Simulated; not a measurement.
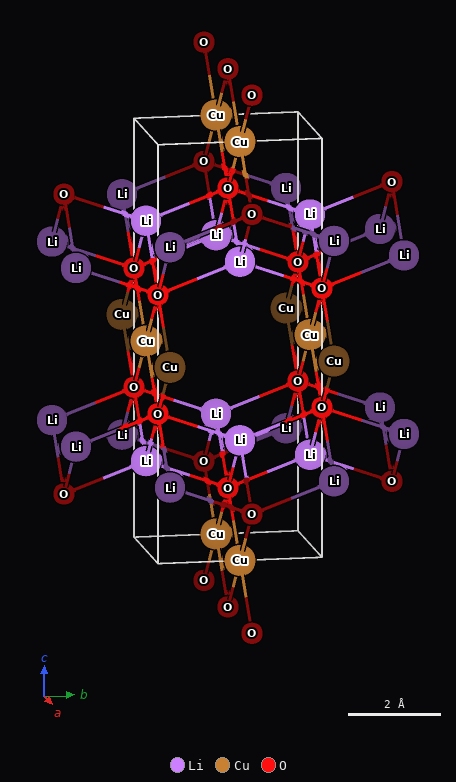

Fig. 1: The input geometry (ball-and-stick view of the cell 2 times as large as that of the calculation, set on its symmetry axes, seen slightly off an axis; neighbours outside the cell are drawn fainter).

## Single-point calculation, with input and output: Li2CuO2

Li2CuO2 (Immm, 5 atoms in the cell), computed with DFT PBE+U, scalar-relativistic, plane waves, PAW, Ueff = 2 eV on Cu atom 3 d, spin-polarised.

The structure derives from an entry of the Crystallography Open Database. It belongs to a series of runs on one base structure; here: from atoms, default search. Figures and captions count atoms from 1; the log counts them from 0 in places.

## Output
```
basis.fft_grid_basis auto: the FFT boxes are laid along the combinations [[1, -1, 0], [0, 1, 0], [0, 1, 1]] of the cell's own vectors, 4.641, 5.231 and 2.860 Å long. The dense box has 32×36×20 points. Along the cell's own vectors, as sized, it would have 36×36×36, 2.02 times as many. Of the 8 symmetry operations that the crystal satisfies within crystal.symmetry.tolerance (time reversal apart; of a slab, those that keep its plane) the dense box along the cell's own vectors carries 8, and the one as laid loses 6 of those. basis.fft_grid_basis: typed keeps the cell's own vectors: state it where this run's energies or levels are differenced outside the engine with another run's, or held beside a run that keeps those vectors. Those combinations have planes normal to reciprocal vector 3, as the cell's own vectors have. Each planar average written beside output.write_density, output.write_potential has a row for each plane of the box: 20. The volumetric files lie along those combinations, not along the cell's own vectors: a cube or XSF file states them, and fields.json those of NumPy files.
Li: projections on atomic orbitals take those of the free atom 1s2 2s1, of charge +0.00 (hamiltonian.pseudopotentials.projection_atoms); the dataset's partial waves leave at most 8.9e-11 of an orbital's norm unspanned inside its sphere
Cu: projections on atomic orbitals take those of the free atom [Ne] 3s2 3p6 3d10 4s1, of charge +0.00 (hamiltonian.pseudopotentials.projection_atoms); the dataset's partial waves leave at most 2.0e-6 of an orbital's norm unspanned inside its sphere
O: projections on atomic orbitals take those of the free atom [He] 2s2 2p4, of charge +0.00 (hamiltonian.pseudopotentials.projection_atoms); the dataset's partial waves leave at most 1.9e-8 of an orbital's norm unspanned inside its sphere
Engine: dft, aarch64-unknown-linux-gnu
Pseudopotentials: kind: paw
Pseudopotential: Li, paw, valence charge 3, recommended cutoff 420 eV (normal), Li.paw
Pseudopotential: Cu, paw, valence charge 19, recommended cutoff 420 eV (normal), Cu.paw
Pseudopotential: O, paw, valence charge 6, recommended cutoff 420 eV (normal), O.paw
Functional definition: PBE
  parameter kappa = 0.804
  parameter beta = 0.06672455060314922
  exchange = pbe_x(kappa = kappa, mu = beta*pi^2/3)
  correlation = pbe_c(beta = beta)
Crystal: 5 atoms, lattice volume = 49.009 Å³
Basis set: ecut = 420 eV, 949 PW (Γ), FFT grids on a1−a2, a2, a2+a3, exchange–correlation on 64×72×40 points (8 copies of the dense FFT grid, shifted against one another)
Bands: 24, of which v1, the nominal top of the filled ones, is band 19 counted from 1 (18 counted from 0)
Symmetry: 8 space group operations
Space group: Immm (ITA 71), of the structure as read, at distance tolerance 3.7e-5 Å
Magnetic group: BNS 71.533 (UNI 631), of the structure as read, at distance tolerance 3.7e-5 Å
k-points: 95 of 512
Non-local potential: Li, projectors of the file, l = 0: 3, l = 1: 2, l = 2: 1
Non-local potential: Cu, projectors of the file, l = 0: 3, l = 1: 2, l = 2: 3, l = 3: 1
Non-local potential: O, projectors of the file, l = 0: 2, l = 1: 2, l = 2: 1
PAW form: soft (Blöchl's): semilocal exchange-correlation on the pseudo side does not see the compensation charge
PAW one-centre angular grid: Li, 110 points (default); XC on 64 Gauss nodes
PAW one-centre angular grid: Cu, 590 points (default); XC on 64 Gauss nodes
PAW one-centre angular grid: O, 110 points (default); XC on 64 Gauss nodes
Initial density: superposition of atomic densities (chi_scale 0.1, normalization cell, long waves kept (reshape's long-wave potential 0.11 eV rms))
Starting moments: Σ|m| = 1 μB on 1 of 5 sites
Initial wavefunctions: pseudopotential atomic-orbital guess
Functional: x = pbe(κ = 0.804, μ = 0.2195149727645171), c = pbe(β = 0.06672455060314922)
SCF iter   1: F=—  HF=-8171.247072 eV  |F-HF|=—  |Δ(HF+E_count)|=         —  Δρ=8.04e-2 (↑2.69e-2 ↓8.04e-2)  dr2=2.46e0  dr2_m=7.54e-1  M=0.730 μB ∫|m|=0.764 μB  β_m=0.30  ethr=3.10e-3  ⟨swp⟩=5.0  Hψ=17343  notcnv=0
preconditioner: auto → Kerker (q_TF=auto, 2.603 Å⁻¹)  [metal: Δε(μ)=0.031 eV  Ē_g=13.282 eV  σ=0.050 eV  W_gap=0.34  n_scr=10 (ndim 8)  ℏωp=26.5 eV  f_vac=0.000  D(μ)=1.17/eV (n_scr^D=6)]
spin=Collinear: Kerker preconditioning applied to the charge; magnetization (m = ρ↑ − ρ↓) channel mixes plain (no charge-response kernel on spin).
SCF iter   2: F=—  HF=-8171.008362 eV  |F-HF|=—  |Δ(HF+E_count)|=   2.39e-1  Δρ=3.05e-2 (↑2.47e-2 ↓3.05e-2)  dr2=1.41e0  dr2_m=1.52e-1  M=0.922 μB ∫|m|=0.970 μB  β_m=0.30  ethr=3.10e-3  ⟨swp⟩=2.1  Hψ=8425  notcnv=0  defer=218
SCF iter   3: F=—  HF=-8171.076140 eV  |F-HF|=—  |Δ(HF+E_count)|=   6.78e-2  Δρ=2.34e-2 (↑1.84e-2 ↓2.34e-2)  dr2=1.01e0  dr2_m=7.53e-2  M=0.972 μB ∫|m|=1.025 μB  β_m=0.30  ethr=3.10e-3  ⟨swp⟩=2.0  Hψ=5468  notcnv=0  defer=213
SCF iter   4: F=—  HF=-8171.011922 eV  |F-HF|=—  |Δ(HF+E_count)|=   6.42e-2  Δρ=1.51e-2 (↑1.51e-2 ↓1.41e-2)  dr2=1.53e-1  dr2_m=4.76e-2  M=0.978 μB ∫|m|=1.041 μB  β_m=0.30  ethr=2.74e-3  ⟨swp⟩=2.4  Hψ=8537  notcnv=0  defer=225
SCF iter   5: F=—  HF=-8171.020846 eV  |F-HF|=—  |Δ(HF+E_count)|=   8.92e-3  Δρ=1.16e-2 (↑1.16e-2 ↓9.00e-3)  dr2=1.65e-1  dr2_m=2.17e-2  M=1.000 μB ∫|m|=1.070 μB  β_m=1.00  ethr=4.14e-4  ⟨swp⟩=2.1  Hψ=7960  notcnv=0  defer=227
SCF iter   6: F=—  HF=-8170.992855 eV  |F-HF|=—  |Δ(HF+E_count)|=   2.80e-2  Δρ=4.55e-3 (↑4.45e-3 ↓4.55e-3)  dr2=1.99e-2  dr2_m=2.78e-3  M=1.000 μB ∫|m|=1.089 μB  β_m=0.30  ethr=4.14e-4  ⟨swp⟩=2.4  Hψ=6842  notcnv=0  defer=228
SCF iter   7: F=—  HF=-8171.028314 eV  |F-HF|=—  |Δ(HF+E_count)|=   3.55e-2  Δρ=5.51e-3 (↑1.67e-3 ↓5.51e-3)  dr2=1.42e-2  dr2_m=4.16e-3  M=1.000 μB ∫|m|=1.089 μB  β_m=0.30  ethr=5.38e-5  ⟨swp⟩=2.0  Hψ=10193  notcnv=0  defer=233
Mixer restart at iter 7: flushing history
spin-set hold released at iteration 7 (site moments contracting): the magnetisation degrees of freedom join the quasi-Newton model from the next iteration; the mixer history was flushed
SCF iter   8: F=—  HF=-8171.032122 eV  |F-HF|=—  |Δ(HF+E_count)|=   3.81e-3  Δρ=3.42e-3 (↑1.54e-3 ↓3.42e-3)  dr2=7.10e-3  dr2_m=1.62e-3  M=1.000 μB ∫|m|=1.090 μB  β_m=0.62  ethr=3.84e-5  ⟨swp⟩=1.0  Hψ=4491  notcnv=0  defer=233
SCF iter   9: F=—  HF=-8171.036873 eV  |F-HF|=—  |Δ(HF+E_count)|=   4.75e-3  Δρ=7.35e-4 (↑5.08e-4 ↓7.35e-4)  dr2=8.36e-4  dr2_m=6.52e-5  M=1.000 μB ∫|m|=1.094 μB  β_m=0.77  ethr=1.92e-5  ⟨swp⟩=2.2  Hψ=6983  notcnv=0  defer=233
SCF iter  10: F=—  HF=-8171.037444 eV  |F-HF|=—  |Δ(HF+E_count)|=   5.71e-4  Δρ=9.25e-4 (↑3.45e-4 ↓9.25e-4)  dr2=8.78e-4  dr2_m=6.04e-5  M=1.000 μB ∫|m|=1.095 μB  β_m=0.88  ethr=2.26e-6  ⟨swp⟩=2.4  Hψ=6146  notcnv=0  defer=233
SCF iter  11: F=—  HF=-8171.037760 eV  |F-HF|=—  |Δ(HF+E_count)|=   3.16e-4  Δρ=1.52e-3 (↑6.89e-4 ↓1.52e-3)  dr2=1.32e-3  dr2_m=9.45e-5  M=1.000 μB ∫|m|=1.095 μB  β_m=0.63  ethr=2.26e-6  ⟨swp⟩=2.0  Hψ=7985  notcnv=0  defer=233
SCF iter  12: F=—  HF=-8171.037462 eV  |F-HF|=—  |Δ(HF+E_count)|=   2.98e-4  Δρ=1.99e-4 (↑1.42e-4 ↓1.99e-4)  dr2=1.02e-4  dr2_m=4.44e-6  M=1.000 μB ∫|m|=1.095 μB  β_m=0.81  ethr=2.26e-6  ⟨swp⟩=2.0  Hψ=7405  notcnv=0  defer=233
SCF iter  13: F=—  HF=-8171.037485 eV  |F-HF|=—  |Δ(HF+E_count)|=   2.32e-5  Δρ=1.49e-4 (↑7.74e-5 ↓1.49e-4)  dr2=3.21e-5  dr2_m=1.01e-6  M=1.000 μB ∫|m|=1.095 μB  β_m=0.91  ethr=2.77e-7  ⟨swp⟩=2.4  Hψ=6256  notcnv=0  defer=233
SCF iter  14: F=—  HF=-8171.037487 eV  |F-HF|=—  |Δ(HF+E_count)|=   1.93e-6  Δρ=1.78e-5 (↑1.68e-5 ↓1.78e-5)  dr2=6.11e-7  dr2_m=5.11e-9  M=1.000 μB ∫|m|=1.095 μB  β_m=0.95  ethr=8.67e-8  ⟨swp⟩=2.0  Hψ=6114  notcnv=0  defer=233
iter 15 met the thresholds in force, and the SCF goes on: an eigenvalue changes by 0.53 meV, over its tolerance of 0.50 meV (output.eigenvalues, Limitations)
SCF iter  15: F=-8171.037488 eV  HF=-8171.037488 eV  |F-HF|=3.16e-8  |Δ(HF+E_count)|=   3.83e-7  Δρ=6.29e-6 (↑6.29e-6 ↓5.95e-6)  dr2=7.44e-8  dr2_m=3.35e-10  M=1.000 μB ∫|m|=1.095 μB  β_m=0.98  ethr=2.70e-10  ⟨swp⟩=10.7  Hψ=29836  notcnv=0
SCF iter  16: F=-8171.037488 eV  HF=-8171.037488 eV  |F-HF|=7.68e-9  |Δ(HF+E_count)|=   4.90e-8  Δρ=2.55e-6 (↑1.87e-6 ↓2.55e-6)  dr2=1.10e-8  dr2_m=1.78e-10  M=1.000 μB ∫|m|=1.095 μB  ethr=2.01e-10  ⟨swp⟩=5.0  Hψ=23117  notcnv=0
SCF 1 converged in 16 iterations: F = -8171.037488 eV  dr2 = 1.10e-8
  greatest PAW one-centre occupation: 1.000 electrons in one spin orbital (limit 2), on the Cu atom at site 2 (counted from 0), in its partial waves of l = 0
```

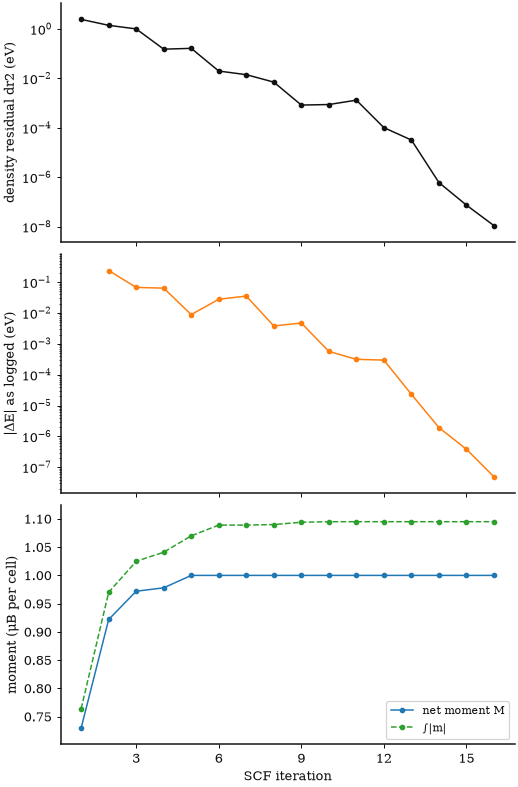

Fig. 2: Convergence of the self-consistent field: density residual dr2, size of the energy change and magnetic moment against the SCF iteration. The residual falls almost steadily, with no more than small rises. The net moment goes from 0.7 to 1.0 μB per cell.

```
SCF converged after 16 iterations
an eigenvalue changed by more than its tolerance at an iteration that met the thresholds in force, so the SCF went on 1 time: the last check found none over its tolerance
Magnetization: 1.0000 μB (19.0000 up, 18.0000 down)
Absolute magnetization: 1.0832 μB (∫|ρ↑−ρ↓|, with the PAW one-centre terms)
Spin contamination: 0.0017 ħ² per cell (⟨S²⟩ above its minimum at these occupations)
Per-site moments (μB) at R_I (Å): [(0.00521509702180468, 0.8019488519792282), (0.0052150970218046745, 0.8019488519792279), (0.5899830872688288, 0.8068408799758963), (0.1859350545423421, 0.8019488519792282), (0.1859350545423421, 0.8019488519792279)]
Free energy (F): -8171.037488 eV
Harris-Foulkes:  -8171.037488 eV  (|F-HF|=7.68e-9)
Internal energy: -8171.037488 eV  (E = F + TS)
E sigma→0 (E₀):  -8171.037488 eV
Fermi energy:    7.193859 eV
--- Per-component energies (eV) ---
  E_band       = -709.171213
  E_kinetic    = 694.475539
  E_local      = -6641.001641  (includes V_loc(G=0)·N_el)
  E_nonlocal   = 418.392848
  E_hartree    = 2850.953561
  E_xc         = -259.573164
  E_vxc        = -332.787789  (∫ρ·V_xc dr)
  E_hubbard    = 0.332407  (on-site DFT+U / exact-exchange correction)
  E_vhub       = -8.709007  (the Hubbard potential's part of the band-sum identity)
  E_paw        = -2017.688671  (= ΣΔE_a)
  E_vpaw       = -541.445359  (= ΣTr[D̂ρ^β])
  E_aug_tail   = 0.005218  (compensation charges beyond the density's cutoff)
  E_ewald      = -3216.933584
  E_smearing   = -0.000000  (= −TS)
  E_closure    = 0.000000  (closes the sum)
  Σ components = -8171.037488   (vs F -8171.037488, Δ=0.00e0)
--- Forces (eV/Å), atoms counted from 1 ---
  atom   1  Li    -0.00000000     0.00000000     0.10374405
  atom   2  Li     0.00000000     0.00000000    -0.10374405
  atom   3  Cu     0.00000000     0.00000000     0.00000000
  atom   4  O     -0.00000000     0.00000000    -0.34215094
  atom   5  O      0.00000000     0.00000000     0.34215094
  max |Σ_I F_I| component: 1.05e-28 eV/Å
--- Stress (GPa, compression-positive) ---
        5.358377      -0.000000       0.000000
        0.000000       1.741572      -0.000000
        0.000000      -0.000000       3.005635
  P = ⅓ Tr σ = 3.3685 GPa (33.685 kbar)
--- Band table (eV; the first three rows and the last of 190) ---
  k-point 0 ↑: bands = ["-106.0408", "-63.6698", "-63.6681", "-62.8386", "-37.3767", "-37.2221", "-11.5254", "-10.6243", "0.5854", "0.9676", "2.0372", "3.0519", "3.5399", "3.9337", "4.0006", "4.7092", "4.7252", "4.7621", "6.5134", "9.1082", "12.5695", "16.8739", "17.2074", "18.2604"]
  k-point 1 ↑: bands = ["-106.0406", "-63.6703", "-63.6696", "-62.8385", "-37.3627", "-37.2307", "-11.4242", "-10.6280", "0.7847", "0.9968", "2.1252", "2.9098", "3.1169", "3.6545", "4.3023", "4.3475", "4.5967", "4.7795", "6.4805", "9.6605", "13.2716", "15.6571", "18.0236", "18.1841"]
  k-point 2 ↑: bands = ["-106.0402", "-63.6756", "-63.6690", "-62.8382", "-37.3289", "-37.2515", "-11.1673", "-10.6388", "1.1076", "1.2975", "2.1126", "2.3955", "2.4408", "3.5315", "3.7708", "4.3500", "4.6526", "4.8268", "6.4590", "10.3395", "14.5487", "15.3100", "17.2152", "17.3214"]
  k-point 94 ↓: bands = ["-105.2409", "-62.6561", "-62.6530", "-62.5451", "-37.3678", "-37.2150", "-10.9938", "-10.5750", "1.3875", "2.8711", "2.8906", "2.9187", "3.4976", "3.9630", "4.0824", "4.1498", "4.6034", "5.7972", "8.4354", "10.3917", "12.7411", "16.5952", "17.6536", "18.3966"]
Occupation matrices written to [file]
--- Löwdin populations: 5 sites ---
  site symbol       q [e]    m [muB]
     0     Li      2.2854    -0.0004
     1     Li      2.2854    -0.0004
     2     Cu     17.9591     0.5141
     3      O      7.1050     0.2395
     4      O      7.1050     0.2395
  spilling = 0.007028 (of n_electrons = 37.000000)
--- Occupation matrices: 1 shell (run DFT+U table (all-electron-ortho-atomic); ε = 1.16e-2) ---
  Cu2 d_3D: site group D2h (mmm)
  Cu2 d_3D up     Tr n = 4.9562  λ = 0.969 0.993 0.997 0.998 0.999  [x2-y2 0.86 Ag(1.00) | 4× xz 0.25 Ag(0.25)]
  Cu2 d_3D dn     Tr n = 4.4176  λ = 0.460 0.963 0.997 0.998 0.999  [xz 1.00 B2g(1.00) | x2-y2 0.86 Ag(1.00) | 3× yz 0.33 Ag(0.33)]
  Tr n, λ and their labels are of the run-group-symmetrised matrices; stabiliser: 8 of 16 elements of G0×{1,Θ} (closed), max defect 2.3e-15 at τ = 2.5e-3
```

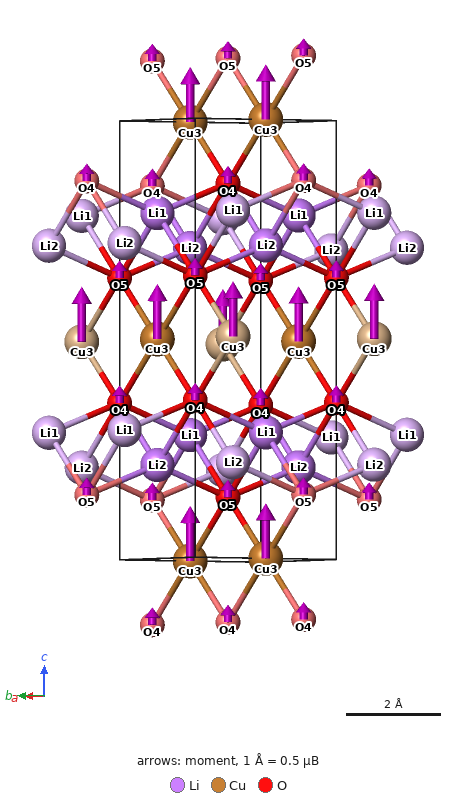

Fig. 3: Magnetic moments of the sites as pink arrows (ball-and-stick view of the cell 2 times as large as that of the calculation, set on its symmetry axes, seen at an oblique angle; neighbours outside the cell are drawn fainter; atoms are numbered from 1 in the order of the input); small moments hardly show. The run is collinear, so the axis drawn is arbitrary. Site moments: Cu3 (0.59 μB); O4, O5 (0.19 μB). They are counted near the atoms and needn't add up to the moment of the cell.

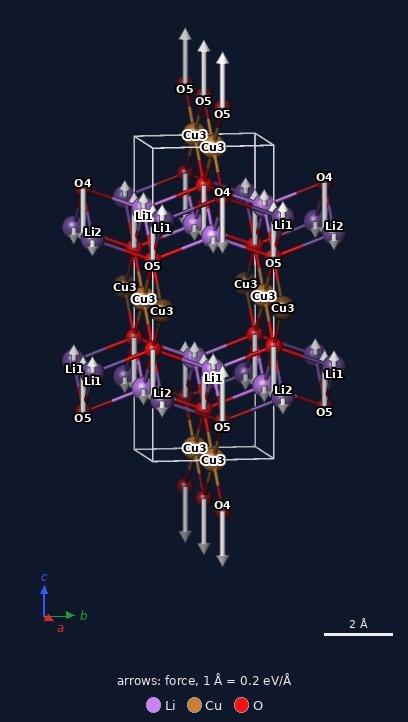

Fig. 4: Forces on the atoms as white arrows (ball-and-stick view of the cell 2 times as large as that of the calculation, set on its symmetry axes, seen slightly off an axis; neighbours outside the cell are drawn fainter; atoms are numbered from 1 in the order of the input). The largest act on O4, O5 (0.34 eV/Å); Li1, Li2 (0.10 eV/Å). The geometry is not a stationary point of this energy.

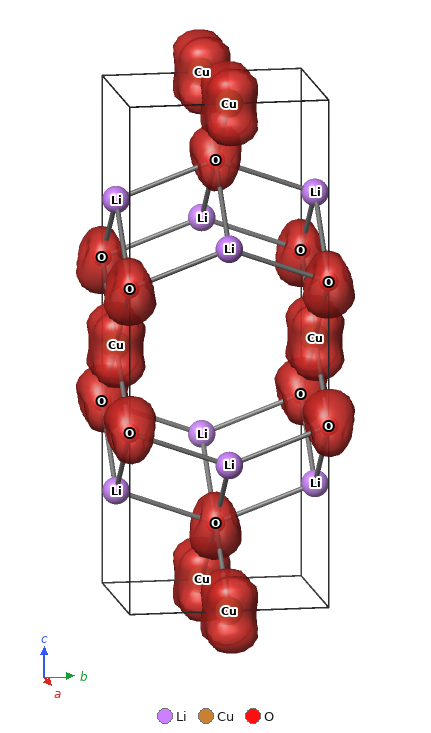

Fig. 5: Isosurface of the spin density (up minus down) at +0.08 e/Å³ (red), seen slightly off an axis. Sticks mark near contacts. The outline is the cell set on symmetry axes. The cell of the calculation (5 atoms) carries 1.0 μB net. The plotted fields are those of the smooth pseudo-waves, so they aren't physical inside the PAW spheres.

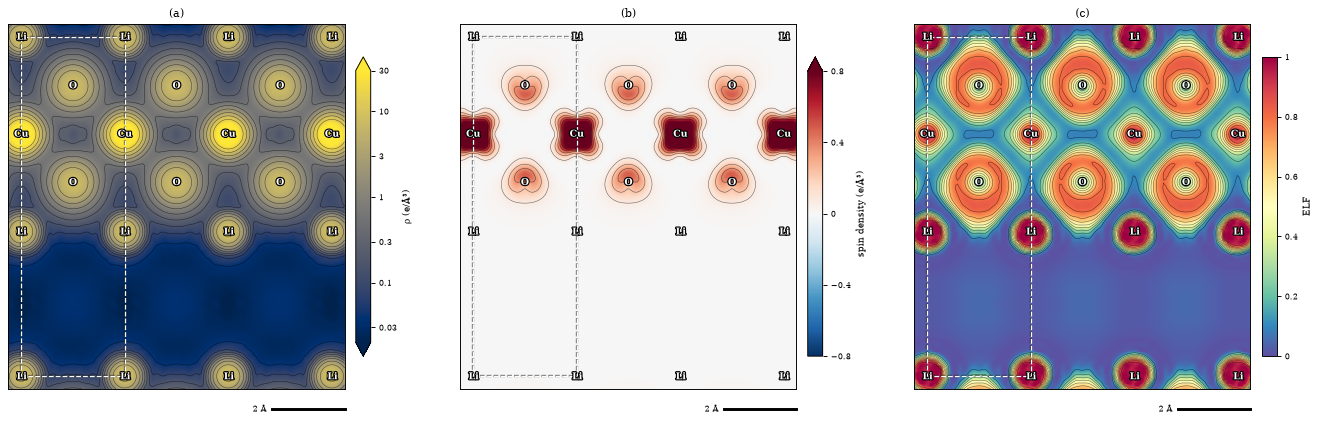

Fig. 6: (a) valence electron density; (b) spin density; (c) electron localisation function on the (010) plane of the conventional cell. Li–O (1.97 Å): ρ is about 0.35 e/Å³ halfway; the ELF is about 0.50 at the midpoint. Cu–O (1.96 Å): ρ at the midpoint is about 0.64 e/Å³; the ELF is about 0.20 at the midpoint. Away from the nuclei the density in this plane falls to 0.01 e/Å³ at its lowest. The strong features right at Li and Cu lie inside the PAW spheres (semicore, d or f shells) and say nothing about bonding. The cell of the calculation (5 atoms) carries 1.0 μB net.

The run was set up as follows.

## Input
```yaml
crystal:
  lattice:
    - [-1.43011015, 1.82724019, 4.6887005]
    - [1.43011015, -1.82724019, 4.6887005]
    - [1.43011015, 1.82724019, -4.6887005]
  atoms:
    - { symbol: Li, position: [0.7869, 0.2869, 0.5] }
    - { symbol: Li, position: [0.2131, 0.7131, 0.5] }
    - { symbol: Cu, position: [0.5, 0.0, 0.5], spin: 1.0 }
    - { symbol: O, position: [0.3577, 0.3577, 0.0] }
    - { symbol: O, position: [0.6423, 0.6423, 0.0] }
basis:
  ecutwfc: 420
  ecutrho_ratio: 4
kpoints:
  mp_grid: { grid: [8, 8, 8] }
hamiltonian:
  xc: pbe
  hubbard: { sites: [{ site: 2, l: d, u_eff: 2.0 }] }
scf:
  occupations: { method: gaussian, width: 0.05 }
output:
  forces: true
  stress: true
  eigenvalues: true
  populations: true
  hubbard: { sites: [{ site: 2, l: d }] }
  write_density: true
  write_potential: true
  elf: true
  volumetric_format: npy
magnetization:
  spin_polarized: true
```

Command:
```bash
dft run input.yaml --threads 4 --pin off --max-ram 6144MiB --backend cpu --events-out ev --progress --plain --runs-dir out
```

## Key numbers

```csv
quantity,value
outcome,converged
space group (tolerance 0.01 Å),Immm (71)
electrons treated,37
free energy,−8171.0375 eV
Fermi energy,7.194 eV
gap on the k-point mesh,0.39 eV
net moment of the cell,1.00 μB
integrated absolute moment,1.08 μB
pressure,3.37 GPa
largest force (length of the vector),0.342 eV/Å
hardware,"4 threads of Arm Neoverse V1, 24 GiB of memory available, shared host"
wall time,9.3 s (CPU time 33 s)
peak memory,0.56 GiB
```
